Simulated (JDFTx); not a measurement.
# Energy of HfRu along an even scaling of the cell

System: HfRu (Pm-3m, 2 atoms in the cell).
Method: Kohn-Sham DFT of a periodic cell, PBE, PseudoDojo-SR-PBE-0.5-standard, no spin polarisation (JDFTx 1.7.0 (patched build)).

The 7 runs differ only in the geometry, by an even scaling of the cell at fixed fractional positions. The structure derives from an entry of the Crystallography Open Database.

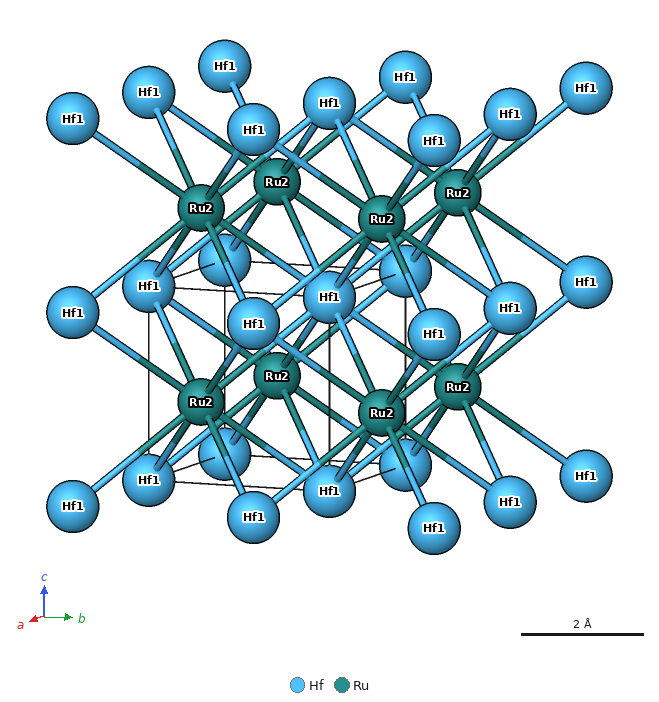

Figure 1. The structure of run 4 (ball-and-stick view of the cell of the calculation, repeated 2 × 2 × 2, seen slightly off an axis; atoms are numbered from 1 in the order of the input).

**Input of run 4**
```
lattice \
    6.1094845609     0.0000000000     0.0000000000 \
    0.0000000000     6.1094845609     0.0000000000 \
    0.0000000000     0.0000000000     6.1094845609
coords-type Lattice
ion Hf     0.0000000000     0.0000000000     0.0000000000 1
ion Ru     0.5000000000     0.5000000000     0.5000000000 1

ion-species pseudo/Hf.upf
ion-species pseudo/Ru.upf
elec-cutoff 42 336
elec-ex-corr gga-PBE
kpoint-folding 8 8 8
elec-smearing Fermi 0.0018374661
elec-n-bands 21
electronic-SCF nIterations 100 energyDiffThreshold 1e-09
electronic-minimize nIterations 30 energyDiffThreshold 1e-7
forces-output-coords Cartesian

dump-name run.$VAR
dump End Ecomponents EigStats BandEigs Kpoints Forces Stress ElecDensity Dtot KEdensity
```

Command:
```bash
jdftx -c 1 -i HfRu.in -o HfRu.out
```

Run 3 differs from it as follows:
```diff
-    6.1094845609     0.0000000000     0.0000000000 \
-    0.0000000000     6.1094845609     0.0000000000 \
-    0.0000000000     0.0000000000     6.1094845609
+    6.0684800733     0.0000000000     0.0000000000 \
+    0.0000000000     6.0684800733     0.0000000000 \
+    0.0000000000     0.0000000000     6.0684800733
```

**Results, with one run withheld**

```csv
run,volume per atom (Å³),"free energy per atom, from the lowest run given (meV)",pressure (GPa)
1,15.882,63.65,17.41
2,16.220,32.55,12.09
3,16.558,?,?
4,16.896,1.67,2.79
5,17.234,0.00,−1.20
6,17.572,6.32,−4.79
7,17.910,19.82,−8.02
```

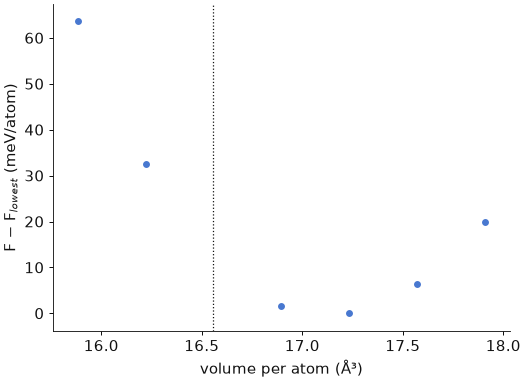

Figure 2. Free energy per atom of the runs given; the dotted line marks run 3.

Estimate the energy of run 3 from the others.

A cubic polynomial in V^(−2/3) (the Birch–Murnaghan form), fitted to the 6 runs given, misses them by at most 0.02 meV per atom. With x = V^(−2/3) − 0.15169 Å⁻², it reads F = 1.1924 + 2562.3 x + 1.0517e+06 x² + 2.8581e+05 x³ (meV per atom). At run 3 it gives 12.22 meV per atom, and the run itself gives 12.21. The slope of the fit gives a pressure −dF/dV of 7.23 GPa there, and the run prints 7.22 GPa. The fit has its minimum at 17.132 Å³ per atom, where V d²F/dV² gives 198 GPa: the bulk modulus at this level, since symmetry fixes the shape and the positions.

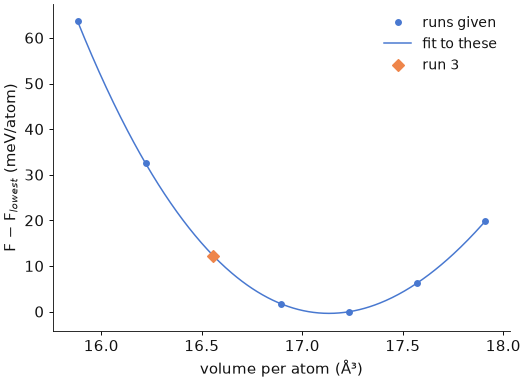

Figure 3. The fit and the withheld run.

**Some lines of the output (run 3)**
```
[...]
unit cell volume = 223.481
     Etot =     -145.3999779528552665
        F =     -145.4002154588452811
	HOMO-LUMO gap: +0.001000
	Optical gap  : +0.020985 at state 23 ( [ +0.125000 +0.375000 +0.500000 ] spin 0 )
```

Notes: Spin–orbit coupling is left out, which matters for Hf.

Timing: 7 timed runs behind this (PBE equation of state; inputs of 2 atoms) needed 60 to 80 s of wall time each (median 66 s), on one thread of Intel Xeon Platinum 8488C (Sapphire Rapids). The hosts were shared, so the times are rough.
